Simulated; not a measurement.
# Run report: Al$_{9}$O, geometry relaxation (part 2 of 2)

Continued. System: Al$_{9}$O (slab, 10 atoms in the cell). Method: DFT PBE, scalar-relativistic, plane waves, PAW, PAW set soft_1, no spin polarisation; cutoff 420 eV, 9×9×1 k-mesh, Gaussian smearing of 0.1 eV. The structure derives from a Materials Project entry. The input holds or restrains some coordinates.

Geometry of the input (Å; fractional positions):
```
2.8535  0.0000  0.0000
-1.4268  2.4712  0.0000
0.0000  0.0000  34.2606
Al 0.3333  0.6667  0.1168
Al 0.0000  0.0000  0.1852
Al 0.6667  0.3333  0.2537
Al 0.0000  0.0000  0.3221
Al 0.3333  0.6667  0.3900
Al 0.0000  0.0000  0.4578
Al 0.6667  0.3333  0.5268
Al 0.0000  0.0000  0.5951
Al 0.3333  0.6667  0.6643
O  0.3333  0.8333  0.7117
```

What the program printed, continued:
```
SCF iter   1: F=—  HF=-5402.027012 eV  |F-HF|=—  |Δ(HF+E_count)|=         —  Δρ=4.25e-4  dr2=4.17e-3  ethr=1.49e-4  p=-0.218 e·Å  D=-1.64e-1 V/Å  ΔV_dip=5.61 eV  dr2_dipole=4.28e-3  V_vac-E_F(+/−)=9.64/4.04 eV  ⟨swp⟩=1.0  Hψ=1763  notcnv=0
efield: sawtooth ramp at fractional position 0.8942 (handed on by an earlier solve), width 0.0400; the density the first Hamiltonian is built on has a dipole p = -0.218 e·Å; the dipole correction subtracts the counter field D = -1.64e-1 V/Å, which shifts the + side's vacuum level by +5.61 eV against the − side's; the planar-averaged density in the ramp window peaks in size at 4.0e-6 e/Å³
preconditioner: auto → LDOS  [metal: Δε(μ)=0.001 eV  Ē_g=6.786 eV  σ=0.100 eV  W_gap=0.01  n_scr=20 (ndim 8)  ℏωp=13.3 eV  f_vac=0.300  D(μ)=6.47/eV (n_scr^D=24)  β→1.0]
SCF iter   2: F=—  HF=-5402.026955 eV  |F-HF|=—  |Δ(HF+E_count)|=   5.74e-5  Δρ=9.75e-5  dr2=8.06e-5  ethr=1.26e-5  p=-0.218 e·Å  D=-1.64e-1 V/Å  ΔV_dip=5.60 eV  dr2_dipole=4.66e-5  V_vac-E_F(+/−)=9.64/4.04 eV  ⟨swp⟩=1.0  Hψ=1435  notcnv=0  defer=1
SCF iter   3: F=—  HF=-5402.027030 eV  |F-HF|=—  |Δ(HF+E_count)|=   7.51e-5  Δρ=2.69e-5  dr2=7.51e-6  ethr=2.44e-7  p=-0.218 e·Å  D=-1.64e-1 V/Å  ΔV_dip=5.60 eV  dr2_dipole=6.40e-6  V_vac-E_F(+/−)=9.64/4.04 eV  ⟨swp⟩=2.0  Hψ=1220  notcnv=0  defer=1
SCF iter   4: F=—  HF=-5402.027030 eV  |F-HF|=—  |Δ(HF+E_count)|=   1.65e-7  Δρ=7.28e-6  dr2=8.55e-7  ethr=2.27e-8  p=-0.218 e·Å  D=-1.64e-1 V/Å  ΔV_dip=5.60 eV  dr2_dipole=9.13e-7  V_vac-E_F(+/−)=9.64/4.04 eV  ⟨swp⟩=1.7  Hψ=1395  notcnv=0  defer=1
SCF iter   5: F=-5402.027030 eV  HF=-5402.027030 eV  |F-HF|=1.56e-9  |Δ(HF+E_count)|=   4.02e-7  Δρ=1.03e-6  dr2=6.71e-9  ethr=3.03e-10  p=-0.218 e·Å  D=-1.64e-1 V/Å  ΔV_dip=5.60 eV  dr2_dipole=3.24e-9  V_vac-E_F(+/−)=9.64/4.04 eV  ⟨swp⟩=9.6  Hψ=5425  notcnv=0
SCF 4 converged in 5 iterations: F = -5402.027030 eV  dr2 = 6.71e-9
relax step   4: F+E_penalty+E_count = -5402.02703046 eV  Δ(F+E_penalty+E_count) = -1.675e-5 eV  max|allowed force component| = 2.356e-4 eV/Å  Δτ_max = 0.0011 Å  (5 SCF iters, accepted)
```

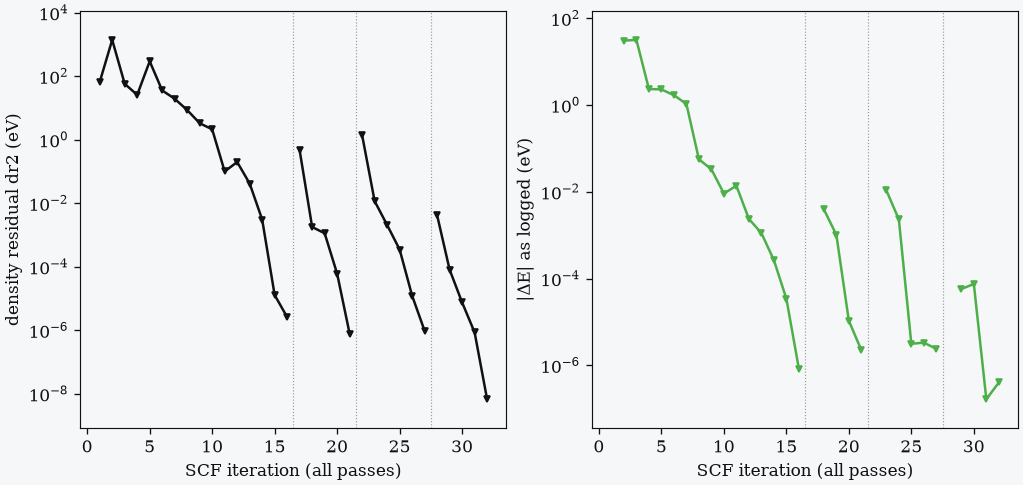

*Convergence of the self-consistent field: density residual dr2 and size of the energy change against the SCF iteration. The dotted lines part the SCF passes of the relaxation: geometry steps, rejected trials and re-solves on a re-selected basis.*

The passes take 16, 5, 6 and 5 iterations.

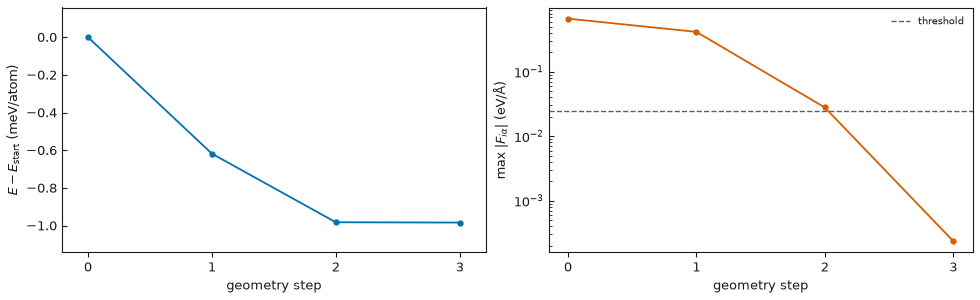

*Progress of the restrained relaxation, step by step (the first geometry is step 0 here and step 1 in the log).*

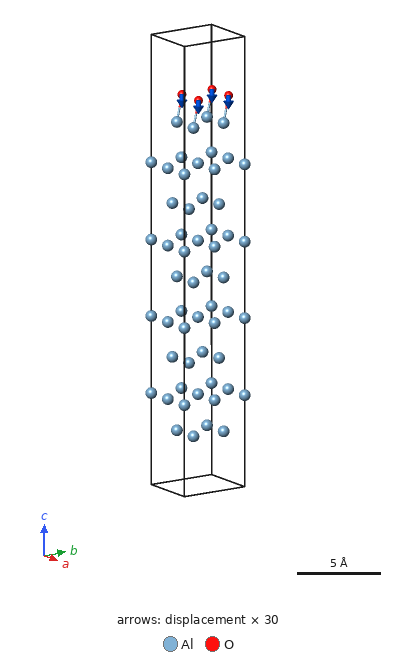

*The starting structure with the displacements as blue arrows, magnified 30 times (ball-and-stick view of the 2 × 2 repeat of the cell, with the vacuum cut short, seen slightly off an axis).*

After 3 geometry steps the energy has fallen by 1.0 meV per atom. The largest force component left free by the constraints goes from 0.67 to 0.00024 eV/Å. O10 moves most: 0.029 Å. Al stays in place. The cell doesn't change. Among the contacts that change: Al9–O10 1.692 → 1.664 Å. (Atoms are counted from 1 in the order of the input.)

```
SCF converged after 5 iterations
Free energy (F): -5402.027030 eV
Harris-Foulkes:  -5402.027030 eV  (|F-HF|=1.56e-9)
Internal energy: -5401.994412 eV  (E = F + TS)
E sigma→0 (E₀):  -5402.010721 eV
Entropy (-TS):   -0.032619 eV (-3.262 meV/atom)
Fermi energy:    2.487187 eV
Dipole field:    D = -0.163520 V/Å  (p = -0.218325 e·Å, saw-weighted, corrected)
Work function:   Φ+ = 9.6406 eV   Φ− = 4.0383 eV
Levels:          The Fermi level and band energies are counted from a zero that moves with the ramp; work functions are not
--- Per-component energies (eV) ---
  E_band       = -72.348908
  E_kinetic    = 365.474591
  E_local      = -7840.201529  (includes V_loc(G=0)·N_el)
  E_nonlocal   = 142.900639
  E_hartree    = 3838.038920
  E_xc         = -408.021215
  E_vxc        = -350.022906  (∫ρ·V_xc dr)
  E_paw        = -4386.005343  (= ΣΔE_a)
  E_vpaw       = -72.957038  (= ΣTr[D̂ρ^β])
  E_aug_tail   = 0.000702  (compensation charges beyond the density's cutoff)
  E_efield     = 0.017850  (sawtooth field / dipole correction)
  E_vefield    = 6.371502  (∫n·V_field dr)
  E_ewald      = 2885.800972
  E_smearing   = -0.032619  (= −TS)
  E_closure    = -0.000000  (closes the sum)
  Σ components = -5402.027030   (vs F -5402.027030, Δ=0.00e0)
--- Forces (eV/Å), atoms counted from 1 ---
  atom   1  Al    -0.00053809     0.00075431    -0.05207088
  atom   2  Al     0.00407149    -0.00095205     0.03532465
  atom   3  Al    -0.00142472    -0.00489562    -0.01592379
  atom   4  Al     0.00474510    -0.00145339    -0.02397716
  atom   5  Al    -0.00096511     0.00214153     0.03666777
  atom   6  Al    -0.00592041     0.00160018     0.16735964
  atom   7  Al     0.00262280     0.01273714    -0.25448511
  atom   8  Al    -0.03927572     0.01326586     0.35642555
  atom   9  Al     0.59406338    -1.02444805    -0.24909545
  atom  10  O     -0.55738046     1.00125383    -0.00023559
  max |Σ_I F_I| component: 1.04e-5 eV/Å
--- Band table (eV; the first three rows and the last of 41) ---
  k-point 0: bands = ["-14.5363", "-8.5763", "-8.2996", "-7.9292", "-7.3396", "-6.6130", "-5.7941", "-4.8074", "-3.7077", "-2.4647", "-1.2873", "-0.0455", "1.0986", "2.3876", "2.8137", "2.8195", "3.9409", "5.4023", "6.5186", "7.6136", "8.8283", "10.0538", "11.3071", "12.0874", "12.6604", "13.2351", "13.2353"]
  k-point 1: bands = ["-14.4478", "-8.2779", "-8.0020", "-7.6328", "-7.0447", "-6.3207", "-5.5047", "-4.5215", "-3.4269", "-2.1886", "-1.0383", "0.1766", "1.2869", "2.1996", "2.7103", "2.8494", "4.2272", "5.6761", "6.7977", "7.8624", "9.0240", "9.6513", "9.7344", "10.1297", "10.4619", "10.6810", "11.2588"]
  k-point 2: bands = ["-14.2148", "-7.3866", "-7.1129", "-6.7473", "-6.1640", "-5.4483", "-4.6424", "-3.6710", "-2.5964", "-1.3857", "-0.3296", "0.7655", "1.1875", "2.1119", "2.5451", "3.4705", "4.8726", "5.4301", "5.8655", "6.1261", "6.5597", "6.7684", "7.3022", "7.7267", "8.0669", "8.7921", "8.9115"]
  k-point 40: bands = ["-13.7911", "-4.7465", "-4.4803", "-4.1275", "-3.5629", "-2.8885", "-2.1407", "-1.2775", "-0.4747", "0.0659", "0.2864", "0.7311", "0.8352", "1.0611", "1.4256", "1.8085", "1.9415", "2.3843", "2.9970", "3.2094", "4.1068", "4.3257", "5.0532", "5.3733", "5.6124", "5.9958", "6.3468"]
--- Relaxed structure (4 steps of the walk, 4 accepted, 0 SCFs on fresh bases) ---
  F+E_penalty+E_count = -5402.02703046 eV   max|allowed force component| = 2.356e-4 eV/Å
  atoms:
    - { symbol: Al, position: [0.3333333333, 0.6666666667000002, 0.11675233100000001] }
    - { symbol: Al, position: [0.0, 0.0, 0.1852090283] }
    - { symbol: Al, position: [0.6666666667000001, 0.3333333333000001, 0.2536657256] }
    - { symbol: Al, position: [0.0, 0.0, 0.3221224229] }
    - { symbol: Al, position: [0.3333333333, 0.6666666667000002, 0.3899858424] }
    - { symbol: Al, position: [0.0, 0.0, 0.457816857] }
    - { symbol: Al, position: [0.6666666667000001, 0.3333333333000001, 0.5268325032] }
    - { symbol: Al, position: [0.0, 0.0, 0.5950901729] }
    - { symbol: Al, position: [0.3333333333, 0.6666666667000002, 0.6643370484] }
    - { symbol: O, position: [0.33333333330000003, 0.8333333333000003, 0.7108857587955884] }
```

Trajectory as extended XYZ (Å, eV, eV/Å), 4 frames, from step=1 to step=4:
```
10
Lattice="2.8535 0.0000 0.0000 -1.4268 2.4712 0.0000 0.0000 0.0000 34.2606" Properties=species:S:1:pos:R:3:forces:R:3 step=1 energy=-5402.01719
Al    0.0000    1.6475    4.0000   -0.0006   0.0008  -0.0525
Al    0.0000    0.0000    6.3454    0.0042  -0.0011   0.0347
Al    1.4268    0.8237    8.6907   -0.0014  -0.0050  -0.0130
Al    0.0000    0.0000   11.0361    0.0045  -0.0014  -0.0277
Al    0.0000    1.6475   13.3611   -0.0005   0.0014   0.0387
Al    0.0000    0.0000   15.6851   -0.0064   0.0021   0.1656
Al    1.4268    0.8237   18.0496    0.0025   0.0132  -0.2531
Al    0.0000    0.0000   20.3881   -0.0383   0.0132   0.3590
Al    0.0000    1.6475   22.7606    0.4647  -0.8009   0.4168
O    -0.2378    2.0594   24.3840   -0.4288   0.7777  -0.6686
10
Lattice="2.8535 0.0000 0.0000 -1.4268 2.4712 0.0000 0.0000 0.0000 34.2606" Properties=species:S:1:pos:R:3:forces:R:3 step=2 energy=-5402.02337
Al    0.0000    1.6475    4.0000   -0.0006   0.0008  -0.0524
Al    0.0000    0.0000    6.3454    0.0042  -0.0010   0.0350
Al    1.4268    0.8237    8.6907   -0.0014  -0.0050  -0.0141
Al    0.0000    0.0000   11.0361    0.0046  -0.0014  -0.0262
Al    0.0000    1.6475   13.3611   -0.0007   0.0017   0.0380
Al    0.0000    0.0000   15.6851   -0.0062   0.0019   0.1663
Al    1.4268    0.8237   18.0496    0.0025   0.0130  -0.2537
Al    0.0000    0.0000   20.3881   -0.0387   0.0132   0.3583
Al    0.0000    1.6475   22.7606    0.5135  -0.8852   0.1653
O    -0.2378    2.0594   24.3726   -0.4772   0.8619  -0.4163
10
Lattice="2.8535 0.0000 0.0000 -1.4268 2.4712 0.0000 0.0000 0.0000 34.2606" Properties=species:S:1:pos:R:3:forces:R:3 step=3 energy=-5402.02701
Al    0.0000    1.6475    4.0000   -0.0005   0.0008  -0.0521
Al    0.0000    0.0000    6.3454    0.0041  -0.0009   0.0354
Al    1.4268    0.8237    8.6907   -0.0014  -0.0049  -0.0160
Al    0.0000    0.0000   11.0361    0.0048  -0.0015  -0.0239
Al    0.0000    1.6475   13.3611   -0.0010   0.0022   0.0366
Al    0.0000    0.0000   15.6851   -0.0059   0.0016   0.1674
Al    1.4268    0.8237   18.0496    0.0026   0.0127  -0.2546
Al    0.0000    0.0000   20.3881   -0.0393   0.0133   0.3565
Al    0.0000    1.6475   22.7606    0.5995  -1.0338  -0.2771
O    -0.2378    2.0594   24.3542   -0.5627   1.0105   0.0279
10
Lattice="2.8535 0.0000 0.0000 -1.4268 2.4712 0.0000 0.0000 0.0000 34.2606" Properties=species:S:1:pos:R:3:forces:R:3 step=4 energy=-5402.02703
Al    0.0000    1.6475    4.0000   -0.0005   0.0008  -0.0521
Al    0.0000    0.0000    6.3454    0.0041  -0.0010   0.0353
Al    1.4268    0.8237    8.6907   -0.0014  -0.0049  -0.0159
Al    0.0000    0.0000   11.0361    0.0047  -0.0015  -0.0240
Al    0.0000    1.6475   13.3611   -0.0010   0.0021   0.0367
Al    0.0000    0.0000   15.6851   -0.0059   0.0016   0.1674
Al    1.4268    0.8237   18.0496    0.0026   0.0127  -0.2545
Al    0.0000    0.0000   20.3881   -0.0393   0.0133   0.3564
Al    0.0000    1.6475   22.7606    0.5941  -1.0244  -0.2491
O    -0.2378    2.0594   24.3553   -0.5574   1.0013  -0.0002
```

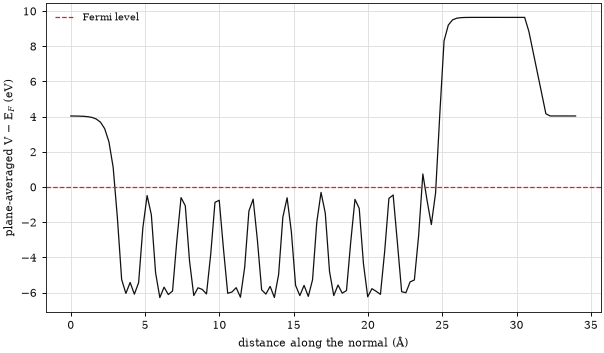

*Plane average of the electrostatic potential energy of an electron across the cell, from the Fermi level.*

The vacuum level lies 9.64 eV above the Fermi level on the upper side and 4.04 eV on the lower.

Key numbers:

```json
{"quantity": "outcome", "value": "converged under the restraints of the input"}
{"quantity": "electrons treated", "value": "33"}
{"quantity": "free energy", "value": "−5402.0270 eV"}
{"quantity": "work function, top face", "value": "9.64 eV"}
{"quantity": "work function, bottom face", "value": "4.04 eV"}
{"quantity": "Fermi energy", "value": "2.487 eV"}
{"quantity": "gap on the k-point mesh", "value": "none (metallic)"}
{"quantity": "final volume", "value": "241.60 Å³"}
{"quantity": "work function (upper face)", "value": "9.64 eV"}
{"quantity": "largest force (length of the vector) at the end, held atoms and coordinates included", "value": "1.210 eV/Å"}
{"quantity": "wall time", "value": "54 s"}
{"quantity": "peak memory", "value": "0.6 GiB"}
```

The cell holds an odd number of electrons but the run has no spin polarisation.
